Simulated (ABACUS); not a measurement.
Single-point calculation, with input and output: Ga2O3 (part 1 of 2)

- system: Ga2O3 (10 atoms in the cell)
- method: Kohn-Sham DFT of a periodic cell, PBE, PseudoDojo NC SR 0.4.1 PBE standard, no spin polarisation (ABACUS 3.10.1)

The structure derives from an entry of the Crystallography Open Database. It belongs to a series of runs on one base structure; here: all atoms moved at random, sigma 0.05 A a component, cell strained at random, sigma 0.1.

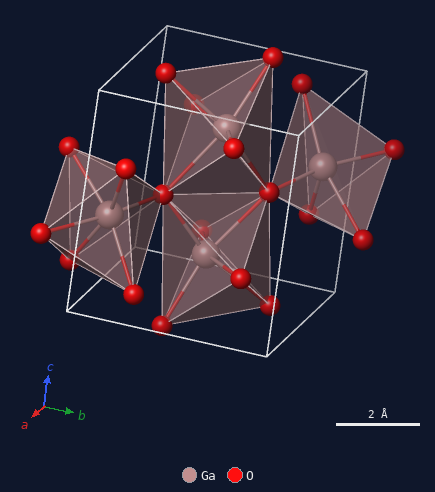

The structure (polyhedral view of the cell of the calculation, set on other vectors, seen slightly off an axis; polyhedra are completed across the faces of the cell). An atom can appear more than once, as a periodic image.

**Input**
```
INPUT_PARAMETERS
suffix              Ga2O3
calculation         scf
basis_type          lcao
pseudo_dir          ./
orbital_dir         ./
symmetry            1
dft_functional      pbe
ecutwfc             100
pseudo_rcut         7
nspin               1
nbands              53
ks_solver           genelpa
smearing_method     fd
smearing_sigma      0.00367493
scf_thr             1e-07
scf_nmax            100
mixing_type         broyden
mixing_beta         0.7
cal_force           1
cal_stress          1
out_mul             1
```

**File STRU**
```
ATOMIC_SPECIES
Ga 69.7230 Ga.upf
O 15.9990 O.upf

NUMERICAL_ORBITAL
Ga_confined-atom_8au_1s1p1d.orb
O_confined-atom_6au_1s1p.orb

LATTICE_CONSTANT
1.8897261246

LATTICE_VECTORS
2.5879344300 1.4654706900 4.3651750000
-2.3591855900 1.5418598700 4.2133677300
0.1805294000 -3.3803639000 4.4090976800

ATOMIC_POSITIONS
Direct

Ga
0.0
4
0.3249716100 0.3703114500 0.3519828200 1 1 1
0.1472539800 0.1444032200 0.1397379000 1 1 1
0.6408440500 0.6581364900 0.6333663000 1 1 1
0.8465612600 0.8593385000 0.8563770900 1 1 1

O
0.0
6
0.5572311100 0.9595837400 0.2478168800 1 1 1
0.2492532400 0.5542121100 0.9476260700 1 1 1
0.9584709700 0.2475453700 0.5499700200 1 1 1
0.4495668700 0.0408968600 0.7539059100 1 1 1
0.7462856700 0.4362255500 0.0805447400 1 1 1
0.0795612400 0.7293467100 0.4386722800 1 1 1
```

**File KPT**
```
K_POINTS
0
Gamma
7 7 6 0 0 0
```

Launch command:
```bash
OMP_NUM_THREADS=1 mpirun -np 4 abacus > log
```

**The program's output**
```
ABACUS v3.10.1

               Atomic-orbital Based Ab-initio Computation at UStc

 ------------------------------------------------------------------------------------

 READING GENERAL INFORMATION
                           global_out_dir = OUT.Ga2O3/
                           global_in_card = INPUT
                               pseudo_dir = ./
                              orbital_dir = ./
                                    DSIZE = 4
                                    GSIZE = 1

 READING UNITCELL INFORMATION
                                    ntype = 2
                  lattice constant (Bohr) = 1.88973
              lattice constant (Angstrom) = 1

 READING ATOM TYPE 1
                               atom label = Ga
                      L=0, number of zeta = 1
                      L=1, number of zeta = 1
                      L=2, number of zeta = 1
             number of atom for this type = 4

 READING ATOM TYPE 2
                               atom label = O
                      L=0, number of zeta = 1
                      L=1, number of zeta = 1
             number of atom for this type = 6

                        TOTAL ATOM NUMBER = 10
DIRECT COORDINATES
    atom                   x                   y                   z     mag                  vx                  vy                  vz
taud_Ga1            0.3249716100        0.3703114500        0.3519828200  0.0000        0.0000000000        0.0000000000        0.0000000000
taud_Ga2            0.1472539800        0.1444032200        0.1397379000  0.0000        0.0000000000        0.0000000000        0.0000000000
taud_Ga3            0.6408440500        0.6581364900        0.6333663000  0.0000        0.0000000000        0.0000000000        0.0000000000
taud_Ga4            0.8465612600        0.8593385000        0.8563770900  0.0000        0.0000000000        0.0000000000        0.0000000000
taud_O1            0.5572311100        0.9595837400        0.2478168800  0.0000        0.0000000000        0.0000000000        0.0000000000
taud_O2            0.2492532400        0.5542121100        0.9476260700  0.0000        0.0000000000        0.0000000000        0.0000000000
taud_O3            0.9584709700        0.2475453700        0.5499700200  0.0000        0.0000000000        0.0000000000        0.0000000000
taud_O4            0.4495668700        0.0408968600        0.7539059100  0.0000        0.0000000000        0.0000000000        0.0000000000
taud_O5            0.7462856700        0.4362255500        0.0805447400  0.0000        0.0000000000        0.0000000000        0.0000000000
taud_O6            0.0795612400        0.7293467100        0.4386722800  0.0000        0.0000000000        0.0000000000        0.0000000000

                          Volume (Bohr^3) = 704.578
                             Volume (A^3) = 104.408

 Lattice vectors: (Cartesian coordinate: in unit of a_0)
             +2.58793            +1.46547            +4.36517
             -2.35919            +1.54186            +4.21337
            +0.180529            -3.38036             +4.4091
 Reciprocal vectors: (Cartesian coordinate: in unit of 2 pi/a_0)
            +0.201527           +0.106913          +0.0737164
            -0.203216            +0.10174          +0.0863224
          -0.00532452           -0.203071          +0.0713314
 The esolver type has been set to : ksdft_lcao

                PAO radial cut off (Bohr) = 7

 Read in pseudopotential file is Ga.upf
                     pseudopotential type = NC
          exchange-correlation functional = PBE
                 nonlocal core correction = 1
                        valence electrons = 13
                                     lmax = 2
                           number of zeta = 3
                     number of projectors = 6
                           L of projector = 0
                           L of projector = 0
                           L of projector = 1
                           L of projector = 1
                           L of projector = 2
                           L of projector = 2
                PAO radial cut off (Bohr) = 7

 Read in pseudopotential file is O.upf
                     pseudopotential type = NC
          exchange-correlation functional = PBE
                 nonlocal core correction = 1
                        valence electrons = 6
                                     lmax = 2
                           number of zeta = 2
                     number of projectors = 5
                           L of projector = 0
                           L of projector = 0
                           L of projector = 1
                           L of projector = 1
                           L of projector = 2
     initial pseudo atomic orbital number = 60

 SETUP THE ELECTRONS NUMBER
            electron number of element Ga = 13
      total electron number of element Ga = 52
             electron number of element O = 6
       total electron number of element O = 36
            AUTOSET number of electrons:  = 88
                           occupied bands = 44
                                   NLOCAL = 60
                                   NBANDS = 53
                                   NBANDS = 53
                                   NLOCAL = 60

%%%%%%%%%%%%%%%%%%%%%%%%%%%%%%%%%%%%%%%%%%%%%%%%%%%%%%%%%%%%%%%%%%%%%%%%%%%%%%%%%%%%%%%%%%%%%%%%%%%%%%%%%%
 Warning: the number of valence electrons in pseudopotential > 3 for Ga: [Ar] 3d10 4s2 4p1
 Pseudopotentials with additional electrons can yield (more) accurate outcomes, but may be less efficient.
 If you're confident that your chosen pseudopotential is appropriate, you can safely ignore this warning.
%%%%%%%%%%%%%%%%%%%%%%%%%%%%%%%%%%%%%%%%%%%%%%%%%%%%%%%%%%%%%%%%%%%%%%%%%%%%%%%%%%%%%%%%%%%%%%%%%%%%%%%%%%

 SETUP THE PLANE WAVE BASIS
 energy cutoff for charge/potential (unit:Ry) = 400
            fft grid for charge/potential = [ 64, 64, 72 ]
                        fft grid division = [ 4, 4, 3 ]
        big fft grid for charge/potential = [ 16, 16, 24 ]
                                     nbxx = 1536
                                     nrxx = 73728

 SETUP PLANE WAVES FOR CHARGE/POTENTIAL
                    number of plane waves = 95233
                         number of sticks = 2553

 PARALLEL PW FOR CHARGE/POTENTIAL
     PROC   COLUMNS(POT)             PW
        1            638          23808
        2            638          23808
        3            638          23809
        4            639          23808
 --------------- sum -------------------
        4           2553          95233
                            number of |g| = 20778
                                  max |g| = 36.1793
                                  min |g| = 0.164002

----------- Double Check Mixing Parameters Begin ------------
mixing_type: broyden
mixing_beta: 0.7
mixing_gg0: 1
mixing_gg0_min: 0.1
mixing_ndim: 8
----------- Double Check Mixing Parameters End ------------

 LATTICE VECTORS: (CARTESIAN COORDINATE: IN UNIT OF A0)
             +2.58793            +1.46547            +4.36517
             -2.35919            +1.54186            +4.21337
            +0.180529            -3.38036             +4.4091
                       right hand lattice = 1
                                   NORM_A = 5.28202
                                   NORM_B = 5.06908
                                   NORM_C = 5.55874
                           ALPHA (DEGREE) = 62.6645
                           BETA  (DEGREE) = 59.8215
                           GAMMA (DEGREE) = 57.093

 The lattice vectors have been changed (STRU_SIMPLE.cif)

(for optimal symmetric configuration:)
                             BRAVAIS TYPE = 14
                     BRAVAIS LATTICE NAME = 14. Triclinic cell
                                    ibrav = 14
                                    IBRAV = 14
                                  BRAVAIS = TRICLINIC CELL
                       LATTICE CONSTANT A = 9.00886
                                B/A RATIO = 0.615202
                                C/A RATIO = 0.586314
                               COS(ALPHA) = 0.00729773
                                COS(BETA) = 0.285114
                               COS(GAMMA) = 0.874968
Original cell was already a primitive cell.
                        ROTATION MATRICES = 2
              PURE POINT GROUP OPERATIONS = 1
                   SPACE GROUP OPERATIONS = 1
                              POINT GROUP = C_1
               POINT GROUP IN SPACE GROUP = C_1

 SETUP K-POINTS
                                    nspin = 1
                   Input type of k points = Monkhorst-Pack(Gamma)
                                   nkstot = 294
                       right hand lattice = 1
(for reciprocal lattice: )
                             BRAVAIS TYPE = 14
                     BRAVAIS LATTICE NAME = 14. Triclinic cell
                                    ibrav = 14
                       right hand lattice = 1
(for k-lattice: )
                             BRAVAIS TYPE = 14
                     BRAVAIS LATTICE NAME = 14. Triclinic cell
                                    ibrav = 14
                       right hand lattice = 1
                        ROTATION MATRICES = 2
                               nkstot_ibz = 148
K-POINTS REDUCTION ACCORDING TO SYMMETRY
     IBZ    DIRECT_X    DIRECT_Y    DIRECT_Z  WEIGHT  ibz2bz
       1  0.00000000  0.00000000  0.00000000  0.0034       0
       2  0.14285714  0.00000000  0.00000000  0.0068       1
       3  0.28571429  0.00000000  0.00000000  0.0068       2
       4  0.42857143  0.00000000  0.00000000  0.0068       3
       5  0.00000000  0.14285714  0.00000000  0.0068       7
       6  0.14285714  0.14285714  0.00000000  0.0068       8
       7  0.28571429  0.14285714  0.00000000  0.0068       9
       8  0.42857143  0.14285714  0.00000000  0.0068      10
       9  0.42857143 -0.14285714  0.00000000  0.0068      11
      10  0.28571429 -0.14285714  0.00000000  0.0068      12
      11 -0.14285714  0.14285714  0.00000000  0.0068      13
      12  0.00000000  0.28571429  0.00000000  0.0068      14
      13  0.14285714  0.28571429  0.00000000  0.0068      15
      14  0.28571429  0.28571429  0.00000000  0.0068      16
      15  0.42857143  0.28571429  0.00000000  0.0068      17
      16  0.42857143 -0.28571429  0.00000000  0.0068      18
      17 -0.28571429  0.28571429  0.00000000  0.0068      19
      18 -0.14285714  0.28571429  0.00000000  0.0068      20
      19  0.00000000  0.42857143  0.00000000  0.0068      21
      20  0.14285714  0.42857143  0.00000000  0.0068      22
      21  0.28571429  0.42857143  0.00000000  0.0068      23
      22  0.42857143  0.42857143  0.00000000  0.0068      24
      23 -0.42857143  0.42857143  0.00000000  0.0068      25
      24 -0.28571429  0.42857143  0.00000000  0.0068      26
      25 -0.14285714  0.42857143  0.00000000  0.0068      27
      26  0.00000000  0.00000000  0.16666667  0.0068      49
      27  0.14285714  0.00000000  0.16666667  0.0068      50
      28  0.28571429  0.00000000  0.16666667  0.0068      51
      29  0.42857143  0.00000000  0.16666667  0.0068      52
      30  0.42857143  0.00000000 -0.16666667  0.0068      53
[... 118 further k points ...]

                               nkstot now = 148
[... K-POINTS DIRECT COORDINATES: 148 rows ...]

           k-point number in this process = 148
       minimum distributed K point number = 148
[... stars of the k points ...]

[... K-POINTS CARTESIAN COORDINATES: 148 rows ...]

[... K-POINTS DIRECT COORDINATES: 148 rows ...]

 SETUP PLANE WAVES FOR WAVE FUNCTIONS
     energy cutoff for wavefunc (unit:Ry) = 100
              fft grid for wave functions = [ 64, 64, 72 ]
                    number of plane waves = 14535
                         number of sticks = 727

 PARALLEL PW FOR WAVE FUNCTIONS
     PROC   COLUMNS(POT)             PW
        1            181           3633
        2            182           3634
        3            182           3634
        4            182           3634
 --------------- sum -------------------
        4            727          14535

 SET NONLOCAL PSEUDOPOTENTIAL PROJECTORS
 SET NONLOCAL PSEUDOPOTENTIAL PROJECTORS
 max number of nonlocal projetors among all species is 6

 -------------------------------------------
 SELF-CONSISTENT
 -------------------------------------------

 SETUP SEARCHING RADIUS FOR PROGRAM TO SEARCH ADJACENT ATOMS
                  longest orb rcut (Bohr) = 8
   longest nonlocal projector rcut (Bohr) = 1.94
                     search radius (Bohr) = 19.9
              searching radius is (Bohr)) = 19.9
         searching radius unit is (Bohr)) = 1.89
                         PeriodicBoundary = 1
                        Radius(unit:lat0) = 10.5
                                   glayer = [ 4, 4, 4 ]
                             glayer_minus = [ 3, 3, 3 ]

Find the coordinate range of the input atom(unit:lat0).
                                  min_tau = [ -16.8, -21.1, -37.1 ]
                                  max_tau = [ 17.4, 20.7, 50.1 ]
                                BoxNumber = [ 7, 7, 7 ]

 SETUP EXTENDED REAL SPACE GRID FOR GRID INTEGRATION
                          real space grid = [ 64, 64, 72 ]
                 big cell numbers in grid = [ 16, 16, 24 ]
             meshcell numbers in big cell = [ 4, 4, 3 ]
                        extended fft grid = [ 17, 17, 22 ]
                dimension of extened grid = [ 51, 51, 69 ]
                            UnitCellTotal = 75
              Atom number in sub-FFT-grid = 10
    Local orbitals number in sub-FFT-grid = 60
                                ParaV.nnr = 21650
                                 init_chg = atomic

 LCAO ALGORITHM --------------- ION=   1  ELEC=   1--------------------------------

 Density error is 0.122548897463
----------------------------------------------------------
     Energy           Rydberg                 eV
----------------------------------------------------------
 E_KohnSham     -808.8558045425      -11005.0478021526
 E_Harris       -806.7160067199      -10975.9343591964
 E_Fermi        0.6250755174         8.5045887173
----------------------------------------------------------

 LCAO ALGORITHM --------------- ION=   1  ELEC=   2--------------------------------

 Density error is 0.0557249158189
----------------------------------------------------------
     Energy           Rydberg                 eV
----------------------------------------------------------
 E_KohnSham     -809.6635601654      -11016.0378812146
 E_Harris       -814.1969997051      -11077.7184904938
 E_Fermi        0.9027155569         12.2820752475
----------------------------------------------------------

 LCAO ALGORITHM --------------- ION=   1  ELEC=   3--------------------------------

 Density error is 0.00822627209857
----------------------------------------------------------
     Energy           Rydberg                 eV
----------------------------------------------------------
 E_KohnSham     -809.7968180176      -11017.8509473090
 E_Harris       -810.4440814795      -11026.6574184979
 E_Fermi        0.7967957663         10.8409625642
----------------------------------------------------------

 LCAO ALGORITHM --------------- ION=   1  ELEC=   4--------------------------------

 Density error is 0.0062235300555
----------------------------------------------------------
     Energy           Rydberg                 eV
----------------------------------------------------------
 E_KohnSham     -809.7983603588      -11017.8719319364
 E_Harris       -810.0085973674      -11020.7323531845
 E_Fermi        0.8114053164         11.0397356902
----------------------------------------------------------

 LCAO ALGORITHM --------------- ION=   1  ELEC=   5--------------------------------

 Density error is 0.00116342527532
----------------------------------------------------------
     Energy           Rydberg                 eV
----------------------------------------------------------
 E_KohnSham     -809.8011761956      -11017.9102433618
 E_Harris       -809.8722580543      -11018.8773616655
 E_Fermi        0.8029585202         10.9248111328
```
